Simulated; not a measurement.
# Molecular dynamics of LiBC (part 1 of 2)

The run: molecular dynamics of LiBC (18 atoms in the cell). Method and program: DFT PBEsol, scalar-relativistic, plane waves, PAW, no spin polarisation.

The structure derives from a Materials Project entry. Some settings of this run were made unusual or wrong on purpose.

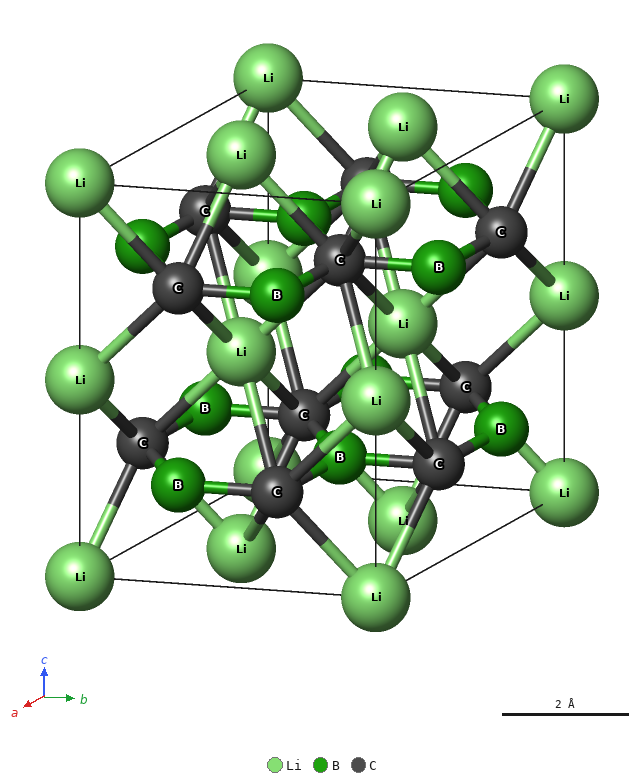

Figure 1. The structure as given in the input (ball-and-stick view of the cell of the calculation, seen at an oblique angle).

Outcome

- outcome: finished
- mean temperature over the second half: 513 K
- trajectory: 30 steps, 180 fs
- ensemble: npt_langevin
- temperature in the input: 800.0 K
- time step: 6.0 fs
- space group of the start (tolerance 0.01 Å): P6₃/mmc (194)
- electrons treated: 60
- potential energy (free energy of the electrons) (last step): −3619.6760 eV
- Fermi energy (last step): 8.041 eV
- pressure (without the kinetic term) (last step): 11.82 GPa
- largest force (length of the vector) (last step): 3.711 eV/Å
- hardware: 4 threads of AMD EPYC (Zen 5), 16 GiB of memory available, shared host
- wall time: 9.7 s (CPU time 32 s)
- peak memory: 0.46 GiB

Some settings of this run were drawn to be unusual or wrong. It finished; results that depend on the unusual settings are not reference values. The k-point mesh is coarse (a preliminary or cheap run), so energies and forces are approximate. Warnings of the run: the SCF threshold is looser than advised for the printed stress. So short a trajectory is not equilibrated. The logged temperature at the start can lie below the typed one, since it is counted over all degrees of freedom.

Input file
```yaml
crystal:
  lattice:
    - [4.1339402173, -2.3867314973, 0.0]
    - [0.0, 4.7734629946, 0.0]
    - [0.0, 0.0, 7.0201835251]
  atoms:
    - { symbol: Li, position: [0.0, 0.0, 0.0] }
    - { symbol: Li, position: [0.6666666667, 0.3333333333, 0.0] }
    - { symbol: Li, position: [0.3333333333, 0.6666666667, 0.0] }
    - { symbol: Li, position: [0.0, 0.0, 0.5] }
    - { symbol: Li, position: [0.6666666667, 0.3333333333, 0.5] }
    - { symbol: Li, position: [0.3333333333, 0.6666666667, 0.5] }
    - { symbol: B, position: [0.0, 0.3333333333, 0.25] }
    - { symbol: B, position: [0.6666666667, 0.6666666667, 0.25] }
    - { symbol: B, position: [0.3333333333, 1.0, 0.25] }
    - { symbol: B, position: [0.3333333333, 0.3333333333, 0.75] }
    - { symbol: B, position: [0.0, 0.6666666667, 0.75] }
    - { symbol: B, position: [0.6666666667, 1.0, 0.75] }
    - { symbol: C, position: [0.0, 0.3333333333, 0.75] }
    - { symbol: C, position: [0.6666666667, 0.6666666667, 0.75] }
    - { symbol: C, position: [0.3333333333, 1.0, 0.75] }
    - { symbol: C, position: [0.3333333333, 0.3333333333, 0.25] }
    - { symbol: C, position: [0.0, 0.6666666667, 0.25] }
    - { symbol: C, position: [0.6666666667, 1.0, 0.25] }
basis:
  ecutwfc: 420
kpoints:
  mp_grid: { grid: [2, 2, 2], shift: [0.5, 0.5, 0.5] }
hamiltonian:
  xc: pbesol
scf:
  occupations: { method: fermi_dirac, width: 0.0689 }
  lower_state_search: "off"
  convergence: { dr2_threshold: 1.0e-07 }
output:
  forces: true
  stress: true
md:
  timestep: 6.0
  n_steps: 30
  ensemble: npt_langevin
  temperature: 800.0
  initial_velocities: maxwell_boltzmann
  seed: 47702
  friction: 0.005
  pressure: 10.0
```

Launch command:
```bash
dft run input.yaml --threads 4 --pin off --max-ram 5120MiB --backend cpu --events-out ev --progress --plain --runs-dir out
```

What the program printed
```
Warning: md: disabling space-group detection — thermal motion breaks the input geometry's symmetry, so no spatial operation reduces the k-mesh or symmetrises the density; time reversal is kept, so that k and −k are solved as one point where they differ and the mesh holds both, and exact exchange and, on two spinor components, a DFT+U term hold to it where the run has them: on two components no moment then forms, and a state that bears one, which a typed moment (crystal.atoms[].spin; refused beside efield: under a hybrid functional) reaches, can lie lower, under hf by electronvolts; crystal.symmetry.detect: false (a key that needs symmetry detection or time reversal refuses this as the deck is read) with time_reversal: false beside it drops time reversal too
Warning: md.ensemble: scf.convergence.dr2_threshold = 1e-7 eV (the SCF's general default) is looser than the 9e-8 eV advised for a trajectory that moves its cell on the stress, at its friction, temperature and timestep (5e-9 eV for each atom of the cell: 18). What an SCF threshold leaves in a stress goes as its square root, and in the free energy as the threshold itself, and one threshold admits the most on a small cell: of the crystals measured, under no hybrid functional and no lock of the moments, on runs that ended without the residual-converged pass, on stresses that held no estimate of that error, the worst erred by over 100 MPa in a component at 1e-7 eV an atom and by under 5 at 1e-10. Set scf.convergence.dr2_threshold to 9e-8 eV or tighter. The threshold is an SCF's pass mark: one that does not reach it within its budget of iterations ends unconverged, or closes short of it on a stop that the run arms, and scf.convergence.dr2_threshold's page says what that costs each kind of run
Engine: dft, x86_64-unknown-linux-gnu
Pseudopotentials: kind: paw
Pseudopotential: Li, paw, valence charge 3, recommended cutoff 420 eV (normal), Li.paw
Pseudopotential: B, paw, valence charge 3, recommended cutoff 420 eV (normal), B.paw
Pseudopotential: C, paw, valence charge 4, recommended cutoff 420 eV (normal), C.paw
Functional definition: PBEsol
  exchange = pbesol_x
  correlation = pbesol_c
Crystal: 18 atoms, lattice volume = 138.531 Å³
Basis set: ecut = 420 eV (smoothed over ±3.0 %; plane waves to 437.0 eV, density to 1747.9 eV), 2909 PW (Γ), exchange–correlation on 72×72×96 points (8 copies of the dense FFT grid, shifted against one another)
Bands: 48, of which v1, the nominal top of the filled ones, is band 30 counted from 1 (29 counted from 0)
Symmetry: 1 space group operations
k-points: 4 of 8 (time reversal used)
Non-local potential: Li, projectors of the file, l = 0: 3, l = 1: 2, l = 2: 1
Non-local potential: B, projectors of the file, l = 0: 2, l = 1: 2, l = 2: 1
Non-local potential: C, projectors of the file, l = 0: 2, l = 1: 2, l = 2: 1
PAW form: soft (Blöchl's): semilocal exchange-correlation on the pseudo side does not see the compensation charge
PAW frozen core: B, regenerated for the run's functional, and the local potential with it (the file was generated under x = pbe(κ = 0.804, μ = 0.2195149727645171), c = pbe(β = 0.06672455060314922))
PAW frozen core: C, regenerated for the run's functional, and the local potential with it (the file was generated under x = pbe(κ = 0.804, μ = 0.2195149727645171), c = pbe(β = 0.06672455060314922))
PAW one-centre angular grid: Li, 110 points (default); XC on 64 Gauss nodes
PAW one-centre angular grid: B, 110 points (default); XC on 64 Gauss nodes
PAW one-centre angular grid: C, 110 points (default); XC on 64 Gauss nodes
Initial density: superposition of atomic densities (neutral atoms: chi_scale 0, normalization atom), corrected by the library's trained network
Initial wavefunctions: pseudopotential atomic-orbital guess
Functional: x = pbesol(κ = 0.804, μ = 0.12345679012345678), c = pbesol(β = 0.046)
SCF iter   1: F=—  HF=-3621.263763 eV  |F-HF|=—  |Δ(HF+E_count)|=         —  Δρ=7.23e-3  dr2=4.45e-2  ethr=1.77e-3  ⟨swp⟩=6.0  Hψ=882  notcnv=0  defer=22
preconditioner: auto → Resta (q_TF=auto, 2.373 Å⁻¹)  ε∞=3.9  [insulator: Δε(μ)=1.749 eV  Ē_g=12.921 eV  σ=0.069 eV  W_gap=1.00  n_scr=34 (ndim 8)  ℏωp=21.9 eV  f_vac=0.000  D(μ)=0.00/eV (n_scr^D=0)  ε∞_Penn≈3.9]
SCF iter   2: F=—  HF=-3621.249280 eV  |F-HF|=—  |Δ(HF+E_count)|=   1.45e-2  Δρ=3.99e-3  dr2=1.30e-2  ethr=7.41e-5  ⟨swp⟩=1.0  Hψ=224  notcnv=0  defer=29
SCF iter   3: F=—  HF=-3621.244443 eV  |F-HF|=—  |Δ(HF+E_count)|=   4.84e-3  Δρ=2.78e-4  dr2=1.06e-4  ethr=2.17e-5  ⟨swp⟩=2.5  Hψ=274  notcnv=0  defer=29
SCF iter   4: F=—  HF=-3621.244421 eV  |F-HF|=—  |Δ(HF+E_count)|=   2.22e-5  Δρ=7.26e-5  dr2=7.18e-6  ethr=1.76e-7  ⟨swp⟩=2.5  Hψ=274  notcnv=0  defer=29
SCF iter   5: F=—  HF=-3621.244535 eV  |F-HF|=—  |Δ(HF+E_count)|=   1.14e-4  Δρ=2.71e-5  dr2=1.07e-6  ethr=1.20e-8  ⟨swp⟩=2.0  Hψ=246  notcnv=0  defer=29
SCF iter   6: F=-3621.244535 eV  HF=-3621.244535 eV  |F-HF|=5.33e-10  |Δ(HF+E_count)|=   2.29e-7  Δρ=5.12e-6  dr2=2.92e-8  ethr=1.67e-10  ⟨swp⟩=3.0  Hψ=654  notcnv=0
SCF 1 converged in 6 iterations: F = -3621.244535 eV  dr2 = 2.92e-8
  greatest PAW one-centre occupation: 1.000 electrons in one spin orbital (limit 2), on the Li atom at site 1 (counted from 0), in its partial waves of l = 0
md step     0: t =     0.00 fs  T =   755.6 K  F+E_penalty+E_count = -3621.24453482 eV  E_kin = 1.757936 eV  conserved = -3611.18013180 eV  P_inst = -2.2068 GPa  V = 138.5308 Å³  selection 1  (6 SCF iters)
Crystal: 18 atoms, lattice volume = 138.516 Å³
Initial density: handed on by an earlier stage of this run
Initial wavefunctions: those handed on with the density
iter 1 solved again at ethr=1.29e-3 eV; its pass at ethr=3.10e-3 eV (dr2=7.76e-1 eV) is discarded
SCF iter   1: F=—  HF=-3620.458385 eV  |F-HF|=—  |Δ(HF+E_count)|=         —  Δρ=2.27e-2  dr2=7.74e-1  ethr=1.29e-3  ⟨swp⟩=4.0  Hψ=1118  notcnv=0
preconditioner: auto → Resta (q_TF=auto, 2.373 Å⁻¹)  ε∞=3.9  [insulator: Δε(μ)=1.730 eV  Ē_g=12.818 eV  σ=0.069 eV  W_gap=1.00  n_scr=34 (ndim 8)  ℏωp=21.9 eV  f_vac=0.000  D(μ)=0.00/eV (n_scr^D=0)  ε∞_Penn≈3.9]
SCF iter   2: F=—  HF=-3620.237429 eV  |F-HF|=—  |Δ(HF+E_count)|=   2.21e-1  Δρ=1.00e-2  dr2=1.23e-1  ethr=1.29e-3  ⟨swp⟩=3.8  Hψ=339  notcnv=0
SCF iter   3: F=—  HF=-3620.196197 eV  |F-HF|=—  |Δ(HF+E_count)|=   4.12e-2  Δρ=1.88e-3  dr2=4.43e-3  ethr=2.05e-4  ⟨swp⟩=2.5  Hψ=333  notcnv=0  defer=11
SCF iter   4: F=—  HF=-3620.195234 eV  |F-HF|=—  |Δ(HF+E_count)|=   9.62e-4  Δρ=4.81e-4  dr2=3.65e-4  ethr=7.39e-6  ⟨swp⟩=2.5  Hψ=272  notcnv=0  defer=11
SCF iter   5: F=—  HF=-3620.195188 eV  |F-HF|=—  |Δ(HF+E_count)|=   4.68e-5  Δρ=1.40e-4  dr2=2.81e-5  ethr=6.09e-7  ⟨swp⟩=2.2  Hψ=291  notcnv=0  defer=11
SCF iter   6: F=—  HF=-3620.195214 eV  |F-HF|=—  |Δ(HF+E_count)|=   2.65e-5  Δρ=3.78e-5  dr2=2.06e-6  ethr=4.69e-8  ⟨swp⟩=2.8  Hψ=301  notcnv=0  defer=11
SCF iter   7: F=—  HF=-3620.195214 eV  |F-HF|=—  |Δ(HF+E_count)|=   1.67e-7  Δρ=1.10e-5  dr2=1.42e-7  ethr=3.43e-9  ⟨swp⟩=2.0  Hψ=269  notcnv=0  defer=11
SCF iter   8: F=-3620.195214 eV  HF=-3620.195214 eV  |F-HF|=3.96e-10  |Δ(HF+E_count)|=   1.20e-8  Δρ=1.82e-6  dr2=3.90e-9  ethr=1.67e-10  ⟨swp⟩=4.0  Hψ=518  notcnv=0
SCF 2 converged in 8 iterations: F = -3620.195214 eV  dr2 = 3.90e-9
  greatest PAW one-centre occupation: 1.000 electrons in one spin orbital (limit 2), on the Li atom at site 5 (counted from 0), in its partial waves of l = 0
md step     1: t =     6.00 fs  T =   372.5 K  F+E_penalty+E_count = -3620.19521384 eV  E_kin = 0.866657 eV  conserved = -3610.83830560 eV  P_inst = -0.6859 GPa  V = 138.5159 Å³  selection 1  (8 SCF iters)
[... from here on the SCF iterations and repeated set-up lines of each step are left out, up to the last step ...]
SCF 3 converged in 7 iterations: F = -3620.249039 eV  dr2 = 7.64e-8
md step     2: t =    12.00 fs  T =   317.9 K  F+E_penalty+E_count = -3620.24903856 eV  E_kin = 0.739584 eV  conserved = -3611.01736542 eV  P_inst = -1.5370 GPa  V = 138.4916 Å³  selection 1  (7 SCF iters)
SCF 4 converged in 7 iterations: F = -3620.117084 eV  dr2 = 9.96e-8
md step     3: t =    18.00 fs  T =   284.1 K  F+E_penalty+E_count = -3620.11708433 eV  E_kin = 0.660922 eV  conserved = -3611.00164114 eV  P_inst = -1.4903 GPa  V = 138.4464 Å³  selection 1  (7 SCF iters)
SCF 5 converged in 7 iterations: F = -3619.813189 eV  dr2 = 4.01e-8
md step     4: t =    24.00 fs  T =   193.5 K  F+E_penalty+E_count = -3619.81318943 eV  E_kin = 0.450195 eV  conserved = -3610.92495526 eV  P_inst = -1.1707 GPa  V = 138.3737 Å³  selection 1  (7 SCF iters)
SCF 6 converged in 7 iterations: F = -3620.108808 eV  dr2 = 7.28e-8
md step     5: t =    30.00 fs  T =   306.2 K  F+E_penalty+E_count = -3620.10880827 eV  E_kin = 0.712423 eV  conserved = -3611.00309704 eV  P_inst = -1.5453 GPa  V = 138.2791 Å³  selection 1  (7 SCF iters)
SCF 7 converged in 7 iterations: F = -3620.484821 eV  dr2 = 9.54e-8
md step     6: t =    36.00 fs  T =   512.2 K  F+E_penalty+E_count = -3620.48482057 eV  E_kin = 1.191791 eV  conserved = -3611.00301495 eV  P_inst = -1.1366 GPa  V = 138.1474 Å³  selection 1  (7 SCF iters)
SCF 8 converged in 7 iterations: F = -3620.566202 eV  dr2 = 5.11e-8
md step     7: t =    42.00 fs  T =   534.1 K  F+E_penalty+E_count = -3620.56620163 eV  E_kin = 1.242597 eV  conserved = -3611.02400796 eV  P_inst = -0.6941 GPa  V = 137.9844 Å³  selection 1  (7 SCF iters)
SCF 9 converged in 8 iterations: F = -3620.244789 eV  dr2 = 2.87e-9
md step     8: t =    48.00 fs  T =   482.3 K  F+E_penalty+E_count = -3620.24478922 eV  E_kin = 1.122115 eV  conserved = -3610.95993720 eV  P_inst = -0.2122 GPa  V = 137.7649 Å³  selection 1  (8 SCF iters)
SCF 10 converged in 7 iterations: F = -3620.311162 eV  dr2 = 5.67e-8
md step     9: t =    54.00 fs  T =   478.5 K  F+E_penalty+E_count = -3620.31116174 eV  E_kin = 1.113310 eV  conserved = -3611.05203881 eV  P_inst = -0.6948 GPa  V = 137.4952 Å³  selection 1  (7 SCF iters)
SCF 11 converged in 8 iterations: F = -3619.690268 eV  dr2 = 4.38e-9
md step    10: t =    60.00 fs  T =   324.4 K  F+E_penalty+E_count = -3619.69026836 eV  E_kin = 0.754785 eV  conserved = -3610.92000808 eV  P_inst = 0.7177 GPa  V = 137.2241 Å³  selection 1  (8 SCF iters)
SCF 12 converged in 7 iterations: F = -3619.839093 eV  dr2 = 4.95e-8
md step    11: t =    66.00 fs  T =   375.0 K  F+E_penalty+E_count = -3619.83909267 eV  E_kin = 0.872463 eV  conserved = -3611.00708471 eV  P_inst = 0.6224 GPa  V = 136.9350 Å³  selection 1  (7 SCF iters)
SCF 13 converged in 8 iterations: F = -3619.921449 eV  dr2 = 3.06e-9
md step    12: t =    72.00 fs  T =   407.2 K  F+E_penalty+E_count = -3619.92144903 eV  E_kin = 0.947523 eV  conserved = -3610.98809765 eV  P_inst = 0.9626 GPa  V = 136.6231 Å³  selection 1  (8 SCF iters)
SCF 14 converged in 7 iterations: F = -3620.010330 eV  dr2 = 5.10e-8
md step    13: t =    78.00 fs  T =   454.7 K  F+E_penalty+E_count = -3620.01032951 eV  E_kin = 1.057834 eV  conserved = -3610.97069566 eV  P_inst = 1.8854 GPa  V = 136.2951 Å³  selection 1  (7 SCF iters)
SCF 15 converged in 7 iterations: F = -3620.414035 eV  dr2 = 9.72e-8
md step    14: t =    84.00 fs  T =   594.8 K  F+E_penalty+E_count = -3620.41403541 eV  E_kin = 1.383897 eV  conserved = -3611.05999752 eV  P_inst = 2.0251 GPa  V = 136.0057 Å³  selection 1  (7 SCF iters)
SCF 16 converged in 7 iterations: F = -3620.305893 eV  dr2 = 5.10e-8
md step    15: t =    90.00 fs  T =   599.7 K  F+E_penalty+E_count = -3620.30589265 eV  E_kin = 1.395372 eV  conserved = -3610.99556380 eV  P_inst = 2.4880 GPa  V = 135.7573 Å³  selection 1  (7 SCF iters)
SCF 17 converged in 8 iterations: F = -3620.003775 eV  dr2 = 4.45e-9
md step    16: t =    96.00 fs  T =   482.5 K  F+E_penalty+E_count = -3620.00377529 eV  E_kin = 1.122684 eV  conserved = -3610.95936308 eV  P_inst = 2.8418 GPa  V = 135.5008 Å³  selection 1  (8 SCF iters)
SCF 18 converged in 7 iterations: F = -3619.938890 eV  dr2 = 4.46e-8
md step    17: t =   102.00 fs  T =   462.4 K  F+E_penalty+E_count = -3619.93888988 eV  E_kin = 1.075871 eV  conserved = -3610.99672000 eV  P_inst = 2.9771 GPa  V = 135.2255 Å³  selection 1  (7 SCF iters)
SCF 19 converged in 7 iterations: F = -3619.888078 eV  dr2 = 7.38e-8
md step    18: t =   108.00 fs  T =   448.1 K  F+E_penalty+E_count = -3619.88807786 eV  E_kin = 1.042560 eV  conserved = -3611.02397584 eV  P_inst = 2.9378 GPa  V = 134.9110 Å³  selection 1  (7 SCF iters)
SCF 20 converged in 7 iterations: F = -3619.660558 eV  dr2 = 5.01e-8
md step    19: t =   114.00 fs  T =   382.8 K  F+E_penalty+E_count = -3619.66055816 eV  E_kin = 0.890544 eV  conserved = -3610.92040466 eV  P_inst = 3.9490 GPa  V = 134.5358 Å³  selection 1  (7 SCF iters)
SCF 21 converged in 8 iterations: F = -3620.235779 eV  dr2 = 3.00e-9
md step    20: t =   120.00 fs  T =   575.5 K  F+E_penalty+E_count = -3620.23577885 eV  E_kin = 1.339088 eV  conserved = -3611.09219649 eV  P_inst = 4.2610 GPa  V = 134.1206 Å³  selection 1  (8 SCF iters)
SCF 22 converged in 7 iterations: F = -3619.884111 eV  dr2 = 5.45e-8
md step    21: t =   126.00 fs  T =   484.4 K  F+E_penalty+E_count = -3619.88411070 eV  E_kin = 1.127093 eV  conserved = -3610.96981743 eV  P_inst = 5.5373 GPa  V = 133.7287 Å³  selection 1  (7 SCF iters)
SCF 23 converged in 8 iterations: F = -3619.954259 eV  dr2 = 4.38e-9
md step    22: t =   132.00 fs  T =   493.8 K  F+E_penalty+E_count = -3619.95425886 eV  E_kin = 1.148971 eV  conserved = -3611.02466785 eV  P_inst = 5.9939 GPa  V = 133.3722 Å³  selection 1  (8 SCF iters)
SCF 24 converged in 7 iterations: F = -3619.982040 eV  dr2 = 8.13e-8
md step    23: t =   138.00 fs  T =   510.7 K  F+E_penalty+E_count = -3619.98203978 eV  E_kin = 1.188348 eV  conserved = -3610.97665606 eV  P_inst = 6.9766 GPa  V = 133.0109 Å³  selection 1  (7 SCF iters)
SCF 25 converged in 8 iterations: F = -3619.961251 eV  dr2 = 5.40e-9
md step    24: t =   144.00 fs  T =   537.2 K  F+E_penalty+E_count = -3619.96125098 eV  E_kin = 1.249988 eV  conserved = -3611.10136633 eV  P_inst = 7.2551 GPa  V = 132.6208 Å³  selection 1  (8 SCF iters)
SCF 26 converged in 7 iterations: F = -3619.429715 eV  dr2 = 5.58e-8
md step    25: t =   150.00 fs  T =   423.3 K  F+E_penalty+E_count = -3619.42971529 eV  E_kin = 0.984947 eV  conserved = -3610.97247225 eV  P_inst = 7.8971 GPa  V = 132.2011 Å³  selection 1  (7 SCF iters)
SCF 27 converged in 8 iterations: F = -3619.816115 eV  dr2 = 4.83e-9
md step    26: t =   156.00 fs  T =   565.1 K  F+E_penalty+E_count = -3619.81611524 eV  E_kin = 1.314756 eV  conserved = -3611.07920422 eV  P_inst = 8.2138 GPa  V = 131.7604 Å³  selection 1  (8 SCF iters)
SCF 28 converged in 7 iterations: F = -3619.799046 eV  dr2 = 5.14e-8
md step    27: t =   162.00 fs  T =   571.1 K  F+E_penalty+E_count = -3619.79904641 eV  E_kin = 1.328697 eV  conserved = -3611.02596464 eV  P_inst = 9.9081 GPa  V = 131.3135 Å³  selection 1  (7 SCF iters)
SCF 29 converged in 8 iterations: F = -3619.740278 eV  dr2 = 3.35e-9
```
